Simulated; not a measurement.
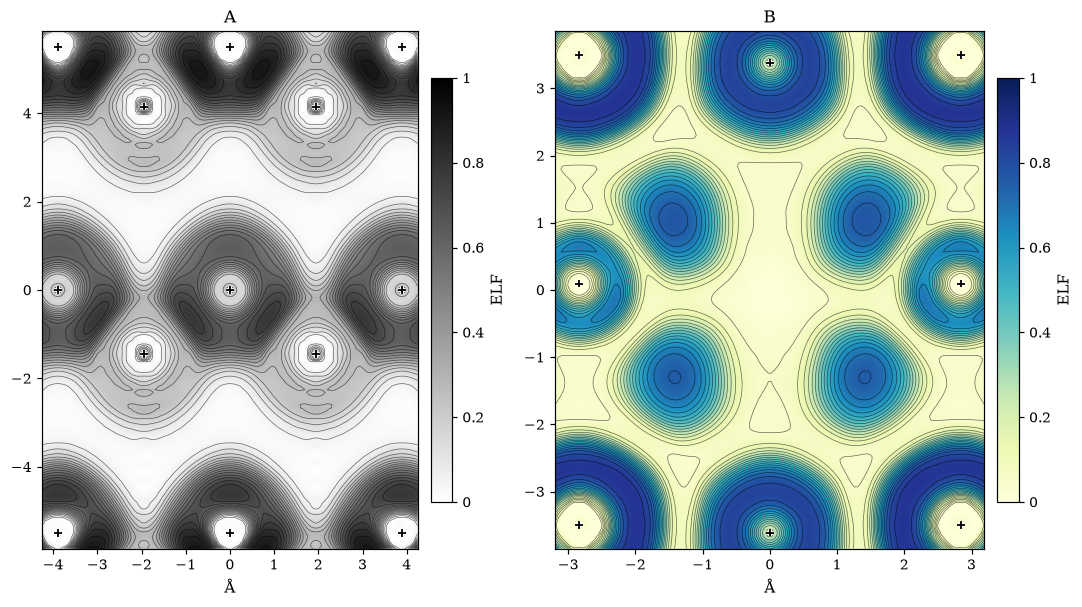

The ELF of 2 systems, each on a plane through atoms (crosses mark nuclei in the plane).

The calculation used DFT, PBE with spin-orbit coupling, plane waves, PAW.

System 1: BaTiO₃, the (010) plane of the conventional cell. Space group R3m; a cell that goes back to a database of computed crystals (as listed there, or changed since), not necessarily the ambient phase; started from the database structure prototype, which need not be the ambient phase; computed pressure about 3 GPa in this cell.

System 2: Ga₄AsP₃, the (100) plane of the conventional cell. Space group P-4m2; started from the ordered alloy on zincblende lattice prototype, which need not be the ambient phase; computed pressure about 3 GPa in this cell.

```xyz
8
Lattice="3.8939 0.0000 0.0000 0.0000 3.8939 0.0000 0.0000 0.0000 10.9987" Properties=species:S:1:pos:R:3 pbc="T T T"
P     0.0000    0.0000    2.7025
Ga    0.0000    1.9470    1.3503
P     1.9470    1.9470    0.0000
Ga    1.9470    0.0000    9.6484
P     0.0000    0.0000    8.2962
Ga    0.0000    1.9470    6.9464
As    1.9470    1.9470    5.4993
Ga    1.9470    0.0000    4.0522
```

> Which map belongs to which system?

Panel A is system 2, Ga₄AsP₃: the plane holds P, Ga and As. Ga–P (2.37 Å): the ELF peaks at about 0.90 in the valence shell of P, 0.9 Å from its nucleus, and is about 0.75 at the midpoint. Panel B is system 1, BaTiO₃: the plane holds Ba, Ti and O.

Of two timed runs behind this (inputs of 5 to 8 atoms), the shorter took 6.5 s of wall time and the longer 58 s, on 4 threads of AMD EPYC 9R45 (Zen 5) or Arm Neoverse V1. Launch command: `dft run input.yaml --threads 4 --pin off --max-ram 6451MiB --backend cpu --events-out ev --progress --plain --runs-dir out`. The hosts were shared, and the program was a development build.
